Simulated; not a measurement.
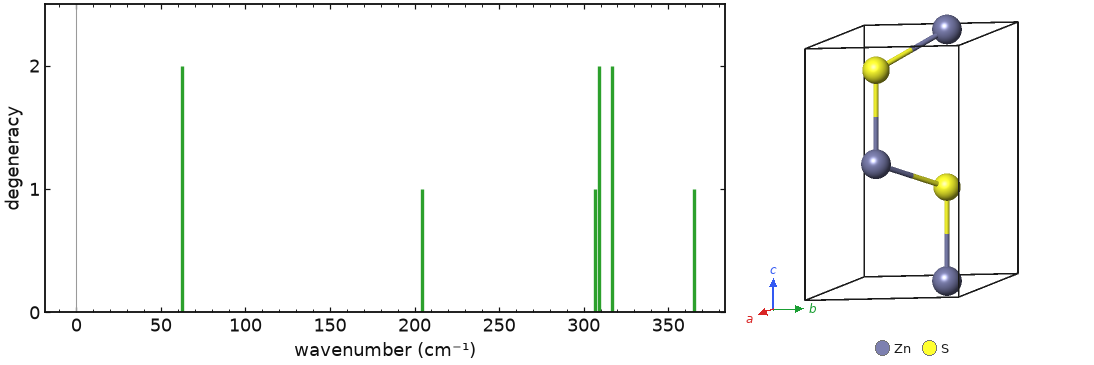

The picture above shows the zone-centre optical phonon frequencies (the three acoustic modes are left out) for ZnS, space group P6_3mc (No. 186). The conventional cell is drawn beside the plot.

Cell as given: a = 3.709 Å, b = 3.709 Å, c = 6.102 Å, α = 90.00°, β = 90.00°, γ = 120.00°; 4 atoms.

Method: harmonic phonon frequencies at the zone centre with atoms at rest in the given cell, without the long-range term of polar modes, the three translations left out, imaginary frequencies are negative; plane waves with PAW datasets, Γ-centred k mesh. Level: PBEsol, no spin polarisation.

wave cutoff 420 eV; k mesh 12×12×6; occupations fixed; pressure 5 GPa; phonon method linear response.

This calculation gives: highest mode 365.3 cm⁻¹ and lowest optical mode 62.4 cm⁻¹.

Now the cell is compressed by 5.2 % in volume, to 17.22 Å³/atom, with shape and atoms relaxed (pressure 11 GPa against 5). How do these quantities change?

The highest mode rises from 365.3 to 394.6 cm⁻¹ (+8.0 %) and the lowest optical mode falls from 62.4 to 52.6 cm⁻¹ (−16 %). The shift of the highest mode amounts to a Grüneisen parameter of 1.44.

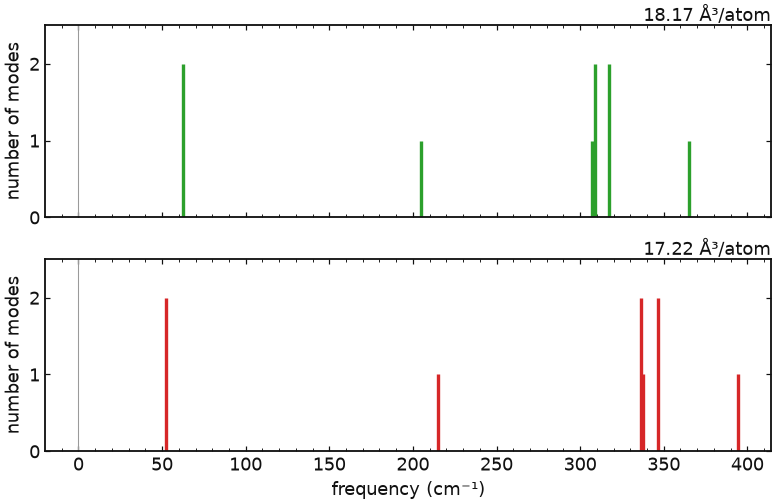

The two results together.

For both, limits of the calculation: response not fully shown to be converged on the k mesh.

Time and hardware: one of the runs behind this, the PBEsol phonon run, took 6.4 min (wall time) on one thread of Arm Neoverse V2, with a peak memory of 1.8 GiB. Launch command: `dft run input.yaml --threads 1 --pin off --max-ram 3072MiB --backend cpu --events-out ev --progress --plain --runs-dir out`. The host was shared, and the program was a development build.
